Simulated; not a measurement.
**Ti: geometry relaxation (part 2 of 2)**

Ti (P6/mmm, 3 atoms in the cell); DFT, PBE, plane waves, PAW, spin-polarised; cutoff 420 eV, 12×12×14 k-mesh, Gaussian smearing of 0.1 eV, collinear spins. The structure derives from a Materials Project entry. Some settings of this run were made unusual or wrong on purpose.

Geometry of the input (Å; fractional positions):
```
4.5674  0.0000  0.0000
-2.2837  3.9555  0.0000
0.0000  0.0000  2.8262
Ti 0.0000  0.0000  0.0000
Ti 0.3333  0.6667  0.5000
Ti 0.6667  0.3333  0.5000
```

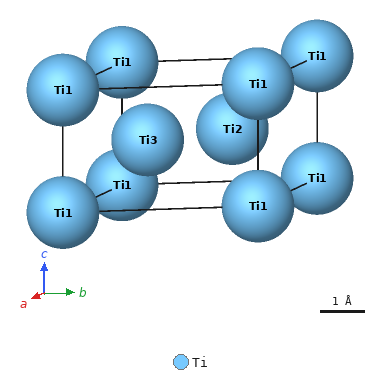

*The geometry at step 1 of the log (spheres-only view of the cell of the calculation, seen slightly off an axis; atoms are numbered from 1 in the order of the input).*

**Output, continued**
```
relax step   2: F+E_penalty+E_count = -7499.02287252 eV  Δ(F+E_penalty+E_count) = -1.850e-4 eV  max|allowed force component| = 4.071e-16 eV/Å  Δτ_max = 0.0000 Å  P = -0.688 GPa  Ω = 51.755 Å³  energy of the carried Pulay correction = -7.227e-5 eV  (11 SCF iters, dr2 threshold 3.00e-7 eV, accepted)
Crystal: 3 atoms, lattice volume = 51.439 Å³
iter 1 solved again at ethr=6.33e-7 eV; its pass at ethr=3.10e-3 eV (dr2=2.28e-4 eV) is discarded
SCF iter   1: F=—  HF=-7499.020083 eV  |F-HF|=—  |Δ(HF+E_count)|=         —  Δρ=2.79e-3 (↑2.79e-3 ↓2.43e-3)  dr2=2.51e-4  dr2_m=3.17e-3  M=0.070 μB ∫|m|=0.070 μB  β_m=0.65  ethr=6.33e-7  ⟨swp⟩=2.1  Hψ=59389  notcnv=0
preconditioner: auto → none  [metal: Δε(μ)=0.003 eV  Ē_g=12.404 eV  σ=0.100 eV  W_gap=0.02  n_scr=6 (ndim 8)  ℏωp=17.9 eV  f_vac=0.000  D(μ)=2.67/eV (n_scr^D=26)]
SCF iter   2: F=—  HF=-7499.022603 eV  |F-HF|=—  |Δ(HF+E_count)|=   2.52e-3  Δρ=1.54e-3 (↑1.37e-3 ↓1.54e-3)  dr2=6.33e-5  dr2_m=9.87e-4  M=0.032 μB ∫|m|=0.032 μB  β_m=0.65  ethr=6.33e-7  ⟨swp⟩=2.0  Hψ=19477  notcnv=0
SCF iter   3: F=—  HF=-7499.023609 eV  |F-HF|=—  |Δ(HF+E_count)|=         —  Δρ=5.00e-4 (↑5.00e-4 ↓3.91e-4)  dr2=1.76e-5  dr2_m=8.73e-5  M=0.007 μB ∫|m|=0.009 μB  β_m=0.65  ethr=1.76e-7  ⟨swp⟩=2.4  Hψ=19573  notcnv=0
Mixer restart at iter 3: flushing history
SCF iter   4: F=—  HF=-7499.023611 eV  |F-HF|=—  |Δ(HF+E_count)|=   1.85e-6  Δρ=2.45e-4 (↑1.56e-4 ↓2.45e-4)  dr2=9.57e-6  dr2_m=1.80e-5  M=0.004 μB ∫|m|=0.007 μB  β_m=0.78  ethr=4.88e-8  ⟨swp⟩=2.0  Hψ=19340  notcnv=0
SCF iter   5: F=—  HF=-7499.023629 eV  |F-HF|=—  |Δ(HF+E_count)|=   1.85e-5  Δρ=9.64e-5 (↑9.64e-5 ↓6.11e-5)  dr2=2.86e-6  dr2_m=2.24e-6  M=0.002 μB ∫|m|=0.005 μB  β_m=0.80  ethr=2.66e-8  ⟨swp⟩=2.0  Hψ=19192  notcnv=0
SCF iter   6: F=—  HF=-7499.023633 eV  |F-HF|=—  |Δ(HF+E_count)|=   3.26e-6  Δρ=3.99e-5 (↑1.41e-5 ↓3.99e-5)  dr2=9.29e-7  dr2_m=2.82e-7  M=0.001 μB ∫|m|=0.003 μB  β_m=0.76  ethr=7.94e-9  ⟨swp⟩=2.4  Hψ=19215  notcnv=0
SCF iter   7: F=—  HF=-7499.023633 eV  |F-HF|=—  |Δ(HF+E_count)|=   6.37e-7  Δρ=2.20e-5 (↑2.20e-5 ↓1.93e-5)  dr2=1.38e-7  dr2_m=1.73e-7  M=0.000 μB ∫|m|=0.003 μB  β_m=0.88  ethr=2.58e-9  ⟨swp⟩=2.4  Hψ=19508  notcnv=0
SCF iter   8: F=—  HF=-7499.023634 eV  |F-HF|=—  |Δ(HF+E_count)|=   4.69e-7  Δρ=7.18e-6 (↑6.26e-6 ↓7.18e-6)  dr2=3.24e-8  dr2_m=1.48e-8  M=-0.000 μB ∫|m|=0.001 μB  β_m=0.94  ethr=3.84e-10  ⟨swp⟩=2.0  Hψ=19609  notcnv=0
iter 9 did not close the SCF: its close was put off for a magnetic moment that had not settled (scf_convergence_deferred on its scf_iter line)
SCF iter   9: F=-7499.023634 eV  HF=-7499.023634 eV  |F-HF|=4.66e-8  |Δ(HF+E_count)|=   1.27e-7  Δρ=5.22e-6 (↑5.22e-6 ↓3.98e-6)  dr2=5.72e-8  dr2_m=1.31e-9  M=0.000 μB ∫|m|=0.000 μB  β_m=0.88  ethr=8.99e-11  ⟨swp⟩=1.8  Hψ=33803  notcnv=0
iter 10 did not close the SCF: its close was put off for a magnetic moment that had not settled (scf_convergence_deferred on its scf_iter line)
SCF iter  10: F=-7499.023634 eV  HF=-7499.023634 eV  |F-HF|=1.68e-8  |Δ(HF+E_count)|=   5.47e-9  Δρ=2.81e-6 (↑2.81e-6 ↓1.96e-6)  dr2=1.89e-8  dr2_m=2.08e-10  M=0.000 μB ∫|m|=0.000 μB  β_m=0.94  ethr=8.99e-11  ⟨swp⟩=1.3  Hψ=30524  notcnv=0
SCF iter  11: F=-7499.023634 eV  HF=-7499.023634 eV  |F-HF|=4.93e-9  |Δ(HF+E_count)|=   1.04e-9  Δρ=1.29e-6 (↑1.06e-6 ↓1.29e-6)  dr2=5.48e-9  dr2_m=1.79e-11  M=0.000 μB ∫|m|=0.000 μB  ethr=5.24e-11  ⟨swp⟩=1.0  Hψ=29185  notcnv=0
the starting moments were not kept: the SCF closed with an absolute magnetisation of 3.9e-5 μB, where they sum to 40 μB in size (3 sites). That is at most 0.1 of that sum. Measured as dr2_m measures the in/out step, that magnetisation stands 2.2e-10 eV from none, at or under the dr2_threshold of 3.0e-7 eV: it is no larger than a step whose dr2_m would equal this threshold.
SCF 3 converged in 11 iterations: F = -7499.023634 eV  dr2 = 5.48e-9
relax step   3: F+E_penalty+E_count = -7499.02363391 eV  Δ(F+E_penalty+E_count) = -7.614e-4 eV  max|allowed force component| = 2.961e-16 eV/Å  Δτ_max = 0.0000 Å  P = -0.005 GPa  Ω = 51.439 Å³  energy of the carried Pulay correction = -3.987e-5 eV  (11 SCF iters, dr2 threshold 3.00e-7 eV, accepted)
Initial wavefunctions: pseudopotential atomic-orbital guess (no wavefunctions were taken with the density)
iter 1 solved again at ethr=9.63e-9 eV; its pass at ethr=3.10e-3 eV (dr2=3.47e-6 eV) is discarded
SCF iter   1: F=—  HF=-7499.023655 eV  |F-HF|=—  |Δ(HF+E_count)|=         —  Δρ=5.78e-5 (↑5.78e-5 ↓5.78e-5)  dr2=1.45e-7  dr2_m=4.21e-11  M=0.000 μB ∫|m|=0.000 μB  β_m=0.65  ethr=9.63e-9  ⟨swp⟩=3.0  Hψ=98874  notcnv=0
preconditioner: auto → none  [metal: Δε(μ)=0.009 eV  Ē_g=12.404 eV  σ=0.100 eV  W_gap=0.05  n_scr=6 (ndim 8)  ℏωp=17.9 eV  f_vac=0.000  D(μ)=2.68/eV (n_scr^D=26)]
SCF iter   2: F=—  HF=-7499.023669 eV  |F-HF|=—  |Δ(HF+E_count)|=   1.42e-5  Δρ=2.02e-5 (↑2.02e-5 ↓2.02e-5)  dr2=1.79e-8  dr2_m=2.17e-11  M=0.000 μB ∫|m|=0.000 μB  β_m=0.64  ethr=4.01e-10  ⟨swp⟩=1.0  Hψ=13984  notcnv=0
SCF iter   3: F=—  HF=-7499.023671 eV  |F-HF|=—  |Δ(HF+E_count)|=   1.98e-6  Δρ=5.32e-7 (↑4.77e-7 ↓5.32e-7)  dr2=3.32e-10  dr2_m=8.93e-12  M=-0.000 μB ∫|m|=0.000 μB  β_m=0.55  ethr=4.96e-11  ⟨swp⟩=1.0  Hψ=13984  notcnv=0
SCF iter   4: F=—  HF=-7499.023671 eV  |F-HF|=—  |Δ(HF+E_count)|=   6.04e-8  Δρ=1.92e-7 (↑1.84e-7 ↓1.92e-7)  dr2=3.42e-11  dr2_m=8.29e-12  M=-0.000 μB ∫|m|=0.000 μB  β_m=0.78  ethr=1.00e-12  ⟨swp⟩=2.9  Hψ=19080  notcnv=0
SCF iter   5: F=—  HF=-7499.023671 eV  |F-HF|=—  |Δ(HF+E_count)|=  2.57e-10  Δρ=1.42e-7 (↑4.22e-8 ↓1.42e-7)  dr2=1.91e-11  dr2_m=2.35e-12  M=-0.000 μB ∫|m|=0.000 μB  β_m=0.71  ethr=1.00e-12  ⟨swp⟩=1.0  Hψ=13984  notcnv=0
SCF iter   6: F=-7499.023671 eV  HF=-7499.023671 eV  |F-HF|=1.82e-12  |Δ(HF+E_count)|=  3.18e-11  Δρ=4.50e-8 (↑4.50e-8 ↓3.06e-8)  dr2=1.89e-12  dr2_m=2.41e-13  M=-0.000 μB ∫|m|=0.000 μB  ethr=1.00e-12  ⟨swp⟩=3.2  Hψ=40651  notcnv=0
the starting moments were not kept: the SCF closed with an absolute magnetisation of 7.0e-6 μB, where they sum to 40 μB in size (3 sites). That is at most 0.1 of that sum. Measured as dr2_m measures the in/out step, that magnetisation stands 7.1e-12 eV from none, at or under the dr2_threshold of 3.0e-11 eV: it is no larger than a step whose dr2_m would equal this threshold.
SCF 4 converged in 6 iterations: F = -7499.023671 eV  dr2 = 1.89e-12
relax step   4: F+E_penalty+E_count = -7499.02367078 eV  Δ(F+E_penalty+E_count) = -3.687e-5 eV  max|allowed force component| = 1.480e-16 eV/Å  Δτ_max = 0.0000 Å  P = -0.007 GPa  Ω = 51.439 Å³  stress off target by 3.80e-2 GPa  SCF on the basis re-selected at this cell (its energy is not comparable with the rows above)  (6 SCF iters)
basis re-selected at this cell: Δ(F+E_penalty+E_count) = -3.687e-5 eV, ΔP = -0.001 GPa vs the last step (what re-selecting the basis moved, of the pressure what is left beyond the Pulay correction that the steps carried, after the strain that the cell walked since its last selection, with what the two solves' SCF thresholds leave and, on support functions, any second-order correction that the steps lacked; it is no measure of the basis error at this ecutwfc). This SCF's stress stands 3.80e-2 GPa from its target on what of the cell is left free (relax.cell.stress_tol is 5.00e-2 GPa) and its largest allowed force component is 1.48e-16 eV/Å (relax.f_tol is 5.00e-3 eV/Å): within both
SCF converged after 6 iterations
Magnetization: -0.0000 μB (18.0000 up, 18.0000 down)
Absolute magnetization: 0.0000 μB (∫|ρ↑−ρ↓|, with the PAW one-centre terms)
Spin contamination: 0.0000 ħ² per cell (⟨S²⟩ above its minimum at these occupations)
Per-site moments (μB) at R_I (Å): [(2.4687356767150195e-6, 1.1682711018584182), (-1.5309492447310887e-6, 1.0906483621267913), (-1.5309492447509455e-6, 1.0906483621267913)]
Free energy (F): -7499.023671 eV
Harris-Foulkes:  -7499.023671 eV  (|F-HF|=1.82e-12)
Internal energy: -7499.010259 eV  (E = F + TS)
E sigma→0 (E₀):  -7499.016965 eV
Entropy (-TS):   -0.013412 eV (-4.471 meV/atom)
Fermi energy:    13.464184 eV
--- Per-component energies (eV) ---
  E_band       = -466.328787
  E_kinetic    = 817.946619
  E_local      = -2426.921723  (includes V_loc(G=0)·N_el)
  E_nonlocal   = 24.467120
  E_hartree    = 998.724033
  E_xc         = -292.673190
  E_vxc        = -366.186803  (∫ρ·V_xc dr)
  E_paw        = -3143.018854  (= ΣΔE_a)
  E_vpaw       = -513.082491  (= ΣTr[D̂ρ^β])
  E_aug_tail   = 0.000368  (compensation charges beyond the density's cutoff)
  E_ewald      = -3477.534632
  E_smearing   = -0.013412  (= −TS)
  E_closure    = -0.000000  (closes the sum)
  Σ components = -7499.023671   (vs F -7499.023671, Δ=0.00e0)
--- Forces (eV/Å), atoms counted from 1 ---
  atom   1  Ti     0.00000000    -0.00000000     0.00000000
  atom   2  Ti     0.00000000     0.00000000     0.00000000
  atom   3  Ti    -0.00000000    -0.00000000     0.00000000
  max |Σ_I F_I| component: 1.85e-17 eV/Å
--- Stress (GPa, compression-positive) ---
        0.009172       0.000000       0.000000
        0.000000       0.009172       0.000000
        0.000000       0.000000      -0.038017
  P = ⅓ Tr σ = -0.0066 GPa (-0.066 kbar)
--- Band table (eV; the first three rows and the last of 304) ---
  k-point 0 ↑: bands = ["-43.3855", "-43.1208", "-42.9567", "-19.7125", "-19.7125", "-19.6017", "-19.6017", "-19.3276", "-19.1265", "-19.0442", "-19.0115", "-19.0115", "7.3868", "11.5280", "12.7562", "12.7562", "12.8485", "12.8485", "13.4442", "14.1466", "14.7577", "14.7577", "15.2787", "15.2787", "15.3815", "15.3815", "17.2039", "17.2039", "21.1995", "21.1995", "21.3804", "21.3804", "22.6088", "22.8673", "26.0847", "30.9079", "31.6171", "31.6171", "32.7603", "32.8830", "32.8830", "36.9026", "36.9026", "36.9751", "36.9751", "39.0034"]
  k-point 1 ↑: bands = ["-43.3822", "-43.1186", "-42.9541", "-19.7078", "-19.7078", "-19.5987", "-19.5987", "-19.3484", "-19.1518", "-19.0653", "-19.0118", "-19.0118", "7.5027", "11.6184", "12.6804", "12.6804", "12.7930", "12.7930", "13.5961", "14.2446", "14.7167", "14.7167", "15.2610", "15.2610", "15.4669", "15.4669", "17.1523", "17.1523", "21.2825", "21.2825", "21.4858", "21.4858", "22.6184", "22.8640", "25.4552", "31.0006", "31.4894", "31.4894", "32.3031", "32.3031", "33.5399", "36.7595", "36.7595", "37.6884", "37.6884", "38.5494"]
  k-point 2 ↑: bands = ["-43.3729", "-43.1126", "-42.9468", "-19.6943", "-19.6943", "-19.5902", "-19.5902", "-19.4065", "-19.2224", "-19.1242", "-19.0128", "-19.0128", "7.8411", "11.8617", "12.4718", "12.4718", "12.6417", "12.6417", "14.0396", "14.5359", "14.6574", "14.6574", "15.1966", "15.1966", "15.6549", "15.6549", "17.0377", "17.0377", "21.5119", "21.5119", "21.7763", "21.7763", "22.6511", "22.8465", "24.1057", "31.0267", "31.0267", "31.1535", "31.1535", "31.2782", "35.2606", "36.4669", "36.8468", "36.8468", "37.5375", "38.9364"]
  k-point 151 ↓: bands = ["-43.3176", "-42.9914", "-42.9914", "-19.8577", "-19.7118", "-19.7118", "-19.4781", "-19.4477", "-19.4477", "-19.2834", "-19.2834", "-18.9479", "10.8420", "12.0437", "12.0437", "12.3585", "12.3585", "12.5157", "14.1245", "14.1245", "14.2496", "14.2496", "15.5909", "16.2306", "16.7403", "17.3299", "17.4452", "17.4452", "18.9535", "18.9535", "21.4801", "21.4801", "21.9000", "26.9236", "27.3850", "27.3850", "27.4588", "28.4609", "28.4609", "33.4396", "33.4396", "34.8357", "35.4113", "35.4113", "36.4117", "37.2540"]
--- Relaxed structure (3 steps of the walk, 3 accepted, 1 SCFs on fresh bases) ---
  F+E_penalty+E_count = -7499.02367078 eV   max|allowed force component| = 1.480e-16 eV/Å   (the final SCF, on the basis selected at the relaxed cell)
  cell:  # Å, volume = 51.4391 Å³
    - [4.579535457928198, 0.0, 0.0]
    - [-2.289767728964099, 3.965994044097422, 0.0]
    - [0.0, 0.0, 2.8321723681416198]
  atoms:
    - { symbol: Ti, position: [1.359619311645839e-35, -2.434519199920795e-35, 0.0] }
    - { symbol: Ti, position: [0.3333333333333333, 0.6666666666666666, 0.5] }
    - { symbol: Ti, position: [0.6666666666666666, 0.3333333333333333, 0.5] }
```

**Trajectory as extended XYZ (Å, eV, eV/Å), 4 frames, from step=1 to step=4**
```
3
Lattice="4.5674 0.0000 0.0000 -2.2837 3.9555 0.0000 0.0000 0.0000 2.8262" Properties=species:S:1:pos:R:3:forces:R:3 step=1 energy=-7499.02269 pressure_GPa=0.83
Ti    0.0000    0.0000    0.0000    0.0000   0.0000   0.0000
Ti    0.0000    2.6370    1.4131    0.0000   0.0000   0.0000
Ti    2.2837    1.3185    1.4131    0.0000   0.0000   0.0000
3
Lattice="4.5871 0.0000 0.0000 -2.2936 3.9726 0.0000 0.0000 0.0000 2.8401" Properties=species:S:1:pos:R:3:forces:R:3 step=2 energy=-7499.02287 pressure_GPa=-0.69
Ti    0.0000    0.0000    0.0000    0.0000   0.0000   0.0000
Ti    0.0000    2.6484    1.4201    0.0000   0.0000   0.0000
Ti    2.2936    1.3242    1.4201    0.0000   0.0000   0.0000
3
Lattice="4.5795 0.0000 0.0000 -2.2898 3.9660 0.0000 0.0000 0.0000 2.8322" Properties=species:S:1:pos:R:3:forces:R:3 step=3 energy=-7499.02363 pressure_GPa=-0.01
Ti    0.0000    0.0000    0.0000    0.0000   0.0000   0.0000
Ti    0.0000    2.6440    1.4161    0.0000   0.0000   0.0000
Ti    2.2898    1.3220    1.4161    0.0000   0.0000   0.0000
3
Lattice="4.5795 0.0000 0.0000 -2.2898 3.9660 0.0000 0.0000 0.0000 2.8322" Properties=species:S:1:pos:R:3:forces:R:3 step=4 energy=-7499.02367 pressure_GPa=-0.01
Ti    0.0000    0.0000    0.0000    0.0000   0.0000   0.0000
Ti    0.0000    2.6440    1.4161    0.0000   0.0000   0.0000
Ti    2.2898    1.3220    1.4161    0.0000   0.0000   0.0000
```

**Outcome**

- outcome: converged
- space group (tolerance 0.01 Å): P6/mmm (191)
- electrons treated: 36
- free energy: −7499.0237 eV
- Fermi energy: 13.464 eV
- gap on the k-point mesh: none (metallic)
- net moment of the cell: 0.00 μB
- integrated absolute moment: 0.00 μB
- pressure: −0.01 GPa
- final volume: 51.44 Å³
- largest force (length of the vector) at the end: under 0.001 eV/Å
- final cell: a = 4.580 Å, b = 4.580 Å, c = 2.832 Å, α = 90.00°, β = 90.00°, γ = 120.00°
- hardware: 1 thread of Intel Xeon @ 2.90GHz (Ice Lake), 64 GiB of memory available, shared host
- wall time: 3.6 min
- peak memory: 0.77 GiB

A setting was made wrong on purpose: an impossible spin (`magnetization`). It hardly changed the energy here: the run converged to that of the sound run within 1 meV per atom. The program warns: some starting moments were not kept.
